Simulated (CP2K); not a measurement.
**InRh: 6 runs along one coordinate**

System: InRh (Pm-3m, 2 atoms in the cell).
Method: Kohn-Sham DFT of a periodic cell, r2SCAN, GTH-SCAN with UZH-TZVP basis, no spin polarisation (CP2K 2026.2).

The 6 runs differ only in the geometry, by an even scaling of the cell at fixed fractional positions. The structure derives from an entry of the Crystallography Open Database.

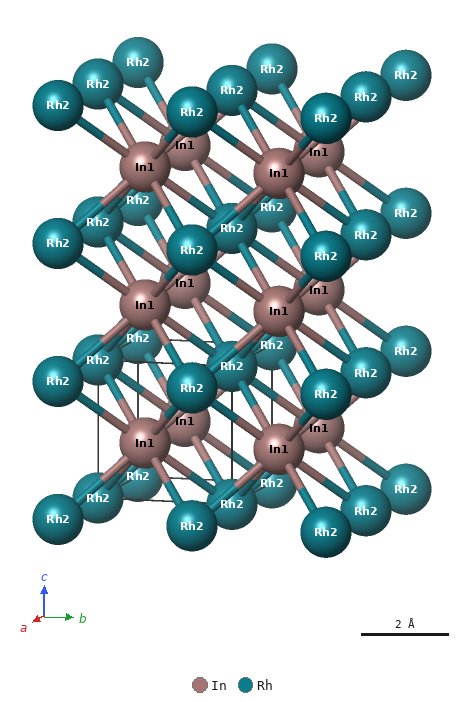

Figure 1. The structure of run 4 (ball-and-stick view of the cell of the calculation, repeated 2 × 2 × 3, seen slightly off an axis; atoms are numbered from 1 in the order of the input). An atom can appear more than once, as a periodic image.

**Input of run 4**
```
&GLOBAL
  PROJECT inrh_eos
  RUN_TYPE ENERGY_FORCE
  PRINT_LEVEL LOW
&END GLOBAL
&FORCE_EVAL
  METHOD QS
  STRESS_TENSOR ANALYTICAL
  &DFT
    BASIS_SET_FILE_NAME BASIS_MOLOPT_UZH
    POTENTIAL_FILE_NAME POTENTIAL_UZH
    WFN_RESTART_FILE_NAME previous-RESTART.kp
    &MGRID
      CUTOFF 675
      REL_CUTOFF 60
      NGRIDS 4
    &END MGRID
    &QS
      METHOD GPW
      EPS_DEFAULT 1.0E-9
    &END QS
    &KPOINTS
      SCHEME MONKHORST-PACK 8 8 8
      GAMMA_CENTERED T
      SYMMETRY T
      SYMMETRY_BACKEND SPGLIB
    &END KPOINTS
    &SCF
      SCF_GUESS RESTART
      EPS_SCF 1.0E-6
      MAX_SCF 100
      ADDED_MOS 13
      CHOLESKY OFF
      EPS_EIGVAL 1.0E-7
      &DIAGONALIZATION ON
        ALGORITHM STANDARD
      &END DIAGONALIZATION
      &MIXING ON
        METHOD BROYDEN_MIXING
        ALPHA 0.4
        BETA 1.5
        NBUFFER 8
      &END MIXING
      &SMEAR ON
        METHOD FERMI_DIRAC
        ELECTRONIC_TEMPERATURE 580.23
      &END SMEAR
    &END SCF
    &XC
      &XC_FUNCTIONAL
        &MGGA_X_R2SCAN
        &END MGGA_X_R2SCAN
        &MGGA_C_R2SCAN
        &END MGGA_C_R2SCAN
      &END XC_FUNCTIONAL
    &END XC
    &PRINT
      &KPOINTS ON
      &END KPOINTS
      &MULLIKEN ON
      &END MULLIKEN
      &MO ON
        ENERGIES T
        OCCUPATION_NUMBERS T
        &EACH
          QS_SCF 0
        &END EACH
        ADD_LAST NUMERIC
      &END MO
    &END PRINT
  &END DFT
  &SUBSYS
    &CELL
      A 3.2171661798 0.0000000000 0.0000000000
      B 0.0000000000 3.2171661798 0.0000000000
      C 0.0000000000 0.0000000000 3.2171661798
      PERIODIC XYZ
    &END CELL
    &COORD
      SCALED
      In  0.5000000000 0.5000000000 0.5000000000
      Rh  0.0000000000 0.0000000000 0.0000000000
    &END COORD
    &KIND In
      BASIS_SET TZVP-MOLOPT-SCAN-GTH-q13
      POTENTIAL GTH-SCAN-q13
    &END KIND
    &KIND Rh
      BASIS_SET TZVP-MOLOPT-SCAN-GTH-q17
      POTENTIAL GTH-SCAN-q17
    &END KIND
    &PRINT
      &ATOMIC_COORDINATES ON
      &END ATOMIC_COORDINATES
      &CELL ON
      &END CELL
      &SYMMETRY ON
      &END SYMMETRY
    &END PRINT
  &END SUBSYS
  &PRINT
    &FORCES ON
    &END FORCES
    &STRESS_TENSOR ON
    &END STRESS_TENSOR
  &END PRINT
&END FORCE_EVAL
```

Command:
```bash
OMP_NUM_THREADS=1 cp2k.psmp -i inrh_eos.inp -o inrh_eos.out
```

Run 2 differs from it as follows:
```diff
-      A 3.2171661798 0.0000000000 0.0000000000
-      B 0.0000000000 3.2171661798 0.0000000000
-      C 0.0000000000 0.0000000000 3.2171661798
+      A 3.1528055158 0.0000000000 0.0000000000
+      B 0.0000000000 3.1528055158 0.0000000000
+      C 0.0000000000 0.0000000000 3.1528055158
```

**Results, with one run withheld**

| run | volume per atom (Å³) | free energy per atom, from the lowest run given (meV) | pressure (GPa) |
| --- | --- | --- | --- |
| 1 | 15.343 | 95.96 | 21.21 |
| 2 | 15.670 | ? | ? |
| 3 | 15.996 | 31.00 | 11.07 |
| 4 | 16.649 | 2.83 | 3.07 |
| 5 | 16.976 | 0.00 | −0.27 |
| 6 | 17.302 | 3.65 | −3.22 |

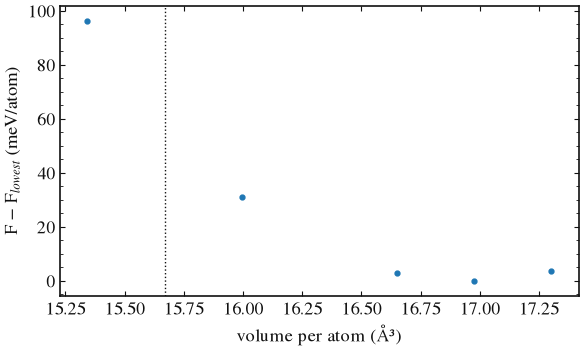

Figure 2. Free energy per atom of the runs given; the dotted line marks run 2.

Fit the runs given and predict run 2.

A cubic polynomial in V^(−2/3) (the Birch–Murnaghan form), fitted to the 5 runs given, misses them by at most 0.02 meV per atom. With x = V^(−2/3) − 0.15474 Å⁻², it reads F = 8.7428 + 5535.3 x + 8.8555e+05 x² + 3.1667e+06 x³ (meV per atom). At run 2 it gives 58.28 meV per atom, and the run itself gives 58.31. The slope of the fit gives a pressure −dF/dV of 15.83 GPa there, and the run prints 15.84 GPa. The fit has its minimum at 16.948 Å³ per atom, where V d²F/dV² gives 165 GPa: the bulk modulus at this level, since symmetry fixes the shape and the positions.

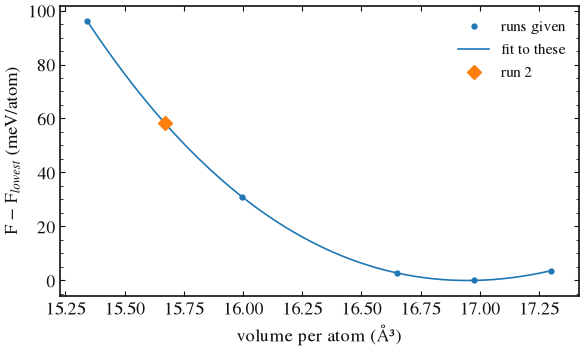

Figure 3. The fit and the withheld run.

**Some lines of the output (run 2)**
```
[...]
 CELL| Volume [angstrom^3]:                                            31.339463
 CELL_REF| Volume [angstrom^3]:                                        31.339463
                        Smear method:                                FERMI_DIRAC
  Step     Update method      Time    Convergence         Total energy    Change
  Fermi energy:                                                 0.53305522526286
  Total energy:                                              -163.49723290789996
  Total energy (extrapolated to T->0):                       -163.49705897719986
 MO| E(Fermi):            0.533055 a.u.         14.505170 eV
 MO| Band gap:            0.084052 a.u.          2.287181 eV
 MO| Band gap:            0.109014 a.u.          2.966410 eV
 MO| Band gap:            0.090873 a.u.          2.472787 eV
 MO| Band gap:            0.088172 a.u.          2.399275 eV
 MO| Band gap:            0.065320 a.u.          1.777444 eV
```

Timing: 6 timed runs behind this (r2SCAN single point; inputs of 2 atoms) took 2.1 to 3.3 min of wall time each (median 2.7 min), on one thread of Intel Xeon 6975P-C (Granite Rapids). The hosts were shared with other jobs, which can slow a run.
